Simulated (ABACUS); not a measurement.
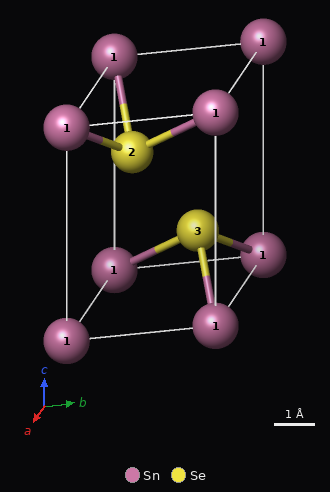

The structure as given in the input (ball-and-stick view of the cell of the calculation, seen at an oblique angle; atoms are numbered from 1 in the order of the input). Near neighbours in the crystal (not all of them lie inside the picture): Sn has 6 Se at 2.68 Å; Se has 3 Sn at 2.68 Å.

Band-structure run of SnSe$_{2}$ (part 1 of 2)

- system: SnSe$_{2}$ (3 atoms in the cell)
- method: Kohn-Sham DFT of a periodic cell, r2SCAN, SG15 ONCV 1.2 PBE, no spin polarisation (ABACUS 3.10.1)

The structure derives from an entry of the Crystallography Open Database.

## The program's output
```
ABACUS v3.10.1

               Atomic-orbital Based Ab-initio Computation at UStc

 ------------------------------------------------------------------------------------

 READING GENERAL INFORMATION
                           global_out_dir = OUT.SnSe2/
                           global_in_card = INPUT
                               pseudo_dir = ./
                              orbital_dir =
                                    DSIZE = 4
                                    GSIZE = 1

 READING UNITCELL INFORMATION
                                    ntype = 2
                  lattice constant (Bohr) = 1.88973
              lattice constant (Angstrom) = 1

 READING ATOM TYPE 1
                               atom label = Sn
                      L=0, number of zeta = 1
                      L=1, number of zeta = 1
                      L=2, number of zeta = 1
             number of atom for this type = 1

 READING ATOM TYPE 2
                               atom label = Se
                      L=0, number of zeta = 1
                      L=1, number of zeta = 1
                      L=2, number of zeta = 1
             number of atom for this type = 2

                        TOTAL ATOM NUMBER = 3
DIRECT COORDINATES
    atom                   x                   y                   z     mag                  vx                  vy                  vz
taud_Sn1            0.0000000000        0.0000000000        0.0000000000  0.0000        0.0000000000        0.0000000000        0.0000000000
taud_Se1            0.6666666667        0.3333333333        0.7510000000  0.0000        0.0000000000        0.0000000000        0.0000000000
taud_Se2            0.3333333333        0.6666666667        0.2490000000  0.0000        0.0000000000        0.0000000000        0.0000000000

                          Volume (Bohr^3) = 520.823
                             Volume (A^3) = 77.178

 Lattice vectors: (Cartesian coordinate: in unit of a_0)
               +3.811                  +0                  +0
              -1.9055            +3.30042                  +0
                   +0                  +0              +6.136
 Reciprocal vectors: (Cartesian coordinate: in unit of 2 pi/a_0)
            +0.262398           +0.151496                  -0
                   -0           +0.302991                  -0
                   +0                  -0           +0.162973
 The esolver type has been set to : ksdft_pw

                PAO radial cut off (Bohr) = 10

 Read in pseudopotential file is Sn_ONCV_PBE-1.2.upf
                     pseudopotential type = NC
          exchange-correlation functional = PBE
                 nonlocal core correction = 0
                        valence electrons = 14
                                     lmax = 2
                           number of zeta = 0
                     number of projectors = 6
                           L of projector = 0
                           L of projector = 0
                           L of projector = 1
                           L of projector = 1
                           L of projector = 2
                           L of projector = 2
 XC functional updated to : MGGA_X_R2SCAN+MGGA_C_R2SCAN
          exchange-correlation functional = MGGA_X_R2SCAN+MGGA_C_R2SCAN
                PAO radial cut off (Bohr) = 10

 Read in pseudopotential file is Se_ONCV_PBE-1.2.upf
                     pseudopotential type = NC
          exchange-correlation functional = PBE
                 nonlocal core correction = 0
                        valence electrons = 6
                                     lmax = 2
                           number of zeta = 0
                     number of projectors = 6
                           L of projector = 0
                           L of projector = 0
                           L of projector = 1
                           L of projector = 1
                           L of projector = 2
                           L of projector = 2
 XC functional updated to : MGGA_X_R2SCAN+MGGA_C_R2SCAN
          exchange-correlation functional = MGGA_X_R2SCAN+MGGA_C_R2SCAN
     initial pseudo atomic orbital number = 0

 SETUP THE ELECTRONS NUMBER
            electron number of element Sn = 14
      total electron number of element Sn = 14
            electron number of element Se = 6
      total electron number of element Se = 12
            AUTOSET number of electrons:  = 26
                           occupied bands = 13
                                   NBANDS = 23
                                   NLOCAL = 27

%%%%%%%%%%%%%%%%%%%%%%%%%%%%%%%%%%%%%%%%%%%%%%%%%%%%%%%%%%%%%%%%%%%%%%%%%%%%%%%%%%%%%%%%%%%%%%%%%%%%%%%%%%
 Warning: the number of valence electrons in pseudopotential > 4 for Sn: [Kr] 4d10 5s2 5p2
 Pseudopotentials with additional electrons can yield (more) accurate outcomes, but may be less efficient.
 If you're confident that your chosen pseudopotential is appropriate, you can safely ignore this warning.
%%%%%%%%%%%%%%%%%%%%%%%%%%%%%%%%%%%%%%%%%%%%%%%%%%%%%%%%%%%%%%%%%%%%%%%%%%%%%%%%%%%%%%%%%%%%%%%%%%%%%%%%%%

 SETUP THE PLANE WAVE BASIS
 energy cutoff for charge/potential (unit:Ry) = 404
            fft grid for charge/potential = [ 48, 48, 75 ]
                        fft grid division = [ 1, 1, 1 ]
        big fft grid for charge/potential = [ 48, 48, 75 ]
                                     nbxx = 172800
                                     nrxx = 172800

 SETUP PLANE WAVES FOR CHARGE/POTENTIAL
                    number of plane waves = 71295
                         number of sticks = 1429

 PARALLEL PW FOR CHARGE/POTENTIAL
     PROC   COLUMNS(POT)             PW
        1           1429          71295
 --------------- sum -------------------
        1           1429          71295
                            number of |g| = 3179
                                  max |g| = 36.5438
                                  min |g| = 0

----------- Double Check Mixing Parameters Begin ------------
mixing_type: broyden
mixing_beta: 0.7
mixing_gg0: 1
mixing_gg0_min: 0.1
mixing_ndim: 8
----------- Double Check Mixing Parameters End ------------

 LATTICE VECTORS: (CARTESIAN COORDINATE: IN UNIT OF A0)
               +3.811                  +0                  +0
              -1.9055            +3.30042                  +0
                   +0                  +0              +6.136
                       right hand lattice = 1
                                   NORM_A = 3.811
                                   NORM_B = 3.811
                                   NORM_C = 6.136
                           ALPHA (DEGREE) = 90
                           BETA  (DEGREE) = 90
                           GAMMA (DEGREE) = 120

 The lattice vectors have been changed (STRU_SIMPLE.cif)

(for optimal symmetric configuration:)
                             BRAVAIS TYPE = 4
                     BRAVAIS LATTICE NAME = 04. Hexagonal cell
                                    ibrav = 4
                                    IBRAV = 4
                                  BRAVAIS = HEXAGONAL CELL
                       LATTICE CONSTANT A = 3.811
                                C/A RATIO = 1.61008
Original cell was already a primitive cell.
                        ROTATION MATRICES = 24
              PURE POINT GROUP OPERATIONS = 12
                   SPACE GROUP OPERATIONS = 12
                                       C2 = 3
                                       C3 = 2
                                       C4 = 0
                                       C6 = 0
                                       S1 = 3
                                       S3 = 0
                                       S4 = 0
                                       S6 = 2
                              POINT GROUP = D_3d
                                       C2 = 3
                                       C3 = 2
                                       C4 = 0
                                       C6 = 0
                                       S1 = 3
                                       S3 = 0
                                       S4 = 0
                                       S6 = 2
               POINT GROUP IN SPACE GROUP = D_3d

 SETUP K-POINTS
                                    nspin = 1
                   Input type of k points = Monkhorst-Pack(Gamma)
                                   nkstot = 75
                       right hand lattice = 1
(for reciprocal lattice: )
                             BRAVAIS TYPE = 4
                     BRAVAIS LATTICE NAME = 04. Hexagonal cell
                                    ibrav = 4
                       right hand lattice = 1
(for k-lattice: )
                             BRAVAIS TYPE = 4
                     BRAVAIS LATTICE NAME = 04. Hexagonal cell
                                    ibrav = 4
                       right hand lattice = 1
                        ROTATION MATRICES = 24
                               nkstot_ibz = 12
K-POINTS REDUCTION ACCORDING TO SYMMETRY
     IBZ    DIRECT_X    DIRECT_Y    DIRECT_Z  WEIGHT  ibz2bz
       1  0.00000000  0.00000000  0.00000000  0.0133       0
       2 -0.20000000  0.20000000  0.00000000  0.0800       1
       3 -0.40000000  0.40000000  0.00000000  0.0800       2
       4 -0.20000000  0.40000000  0.00000000  0.0800       6
       5  0.40000000  0.40000000  0.00000000  0.0800       7
       6  0.00000000  0.00000000  0.33333333  0.0267      25
       7 -0.20000000  0.20000000  0.33333333  0.0800      26
       8 -0.40000000  0.40000000  0.33333333  0.0800      27
       9  0.40000000 -0.40000000  0.33333333  0.0800      28
      10  0.20000000 -0.20000000  0.33333333  0.0800      29
      11 -0.20000000  0.40000000  0.33333333  0.1600      31
      12  0.40000000  0.40000000  0.33333333  0.1600      32

                               nkstot now = 12
[... K-POINTS DIRECT COORDINATES: 12 rows ...]

           k-point number in this process = 3
       minimum distributed K point number = 3
[... stars of the k points ...]

[... K-POINTS CARTESIAN COORDINATES: 3 rows ...]

[... K-POINTS DIRECT COORDINATES: 3 rows ...]

 SETUP PLANE WAVES FOR WAVE FUNCTIONS
     energy cutoff for wavefunc (unit:Ry) = 101
              fft grid for wave functions = [ 48, 48, 75 ]
                    number of plane waves = 10017
                         number of sticks = 379

 PARALLEL PW FOR WAVE FUNCTIONS
     PROC   COLUMNS(POT)             PW
        1            379          10017
 --------------- sum -------------------
        1            379          10017

 SETUP NONLOCAL PSEUDOPOTENTIALS IN PLANE WAVE BASIS
 Sn non-local projectors:
 projector 1 L=0
 projector 2 L=0
 projector 3 L=1
 projector 4 L=1
 projector 5 L=2
 projector 6 L=2
 Se non-local projectors:
 projector 1 L=0
 projector 2 L=0
 projector 3 L=1
 projector 4 L=1
 projector 5 L=2
 projector 6 L=2
      TOTAL NUMBER OF NONLOCAL PROJECTORS = 54

 Init Non-Local PseudoPotential table :
 Init Non-Local-Pseudopotential done.

                                     npwx = 8958

 -------------------------------------------
 SELF-CONSISTENT
 -------------------------------------------
                                 init_chg = atomic

 PW ALGORITHM --------------- ION=   1  ELEC=   1--------------------------------

 Notice: Threshold on eigenvalues was too large.
 hsover_error=0.26 > DRHO=0.116346
 Origin diag ethr = 0.01
 New diag ethr = 0.000447486

 Density error is 0.116449426073
                          Error Threshold = 0.000447486484953
----------------------------------------------------------
     Energy           Rydberg                 eV
----------------------------------------------------------
 E_KohnSham     -157.7308811052      -2146.0387335918
 E_Harris       -159.3753672097      -2168.4131148949
 E_Fermi        0.5294464668         7.2034887346
----------------------------------------------------------

 PW ALGORITHM --------------- ION=   1  ELEC=   2--------------------------------

 Density error is 0.0161003013603
                          Error Threshold = 0.000447882407973
----------------------------------------------------------
     Energy           Rydberg                 eV
----------------------------------------------------------
 E_KohnSham     -157.8033550089      -2147.0247916377
 E_Harris       -156.4034757671      -2127.9784574370
 E_Fermi        0.5477667786         7.4527493640
----------------------------------------------------------

 PW ALGORITHM --------------- ION=   1  ELEC=   3--------------------------------

 Density error is 0.00122960496073
                          Error Threshold = 6.19242360013e-05
```
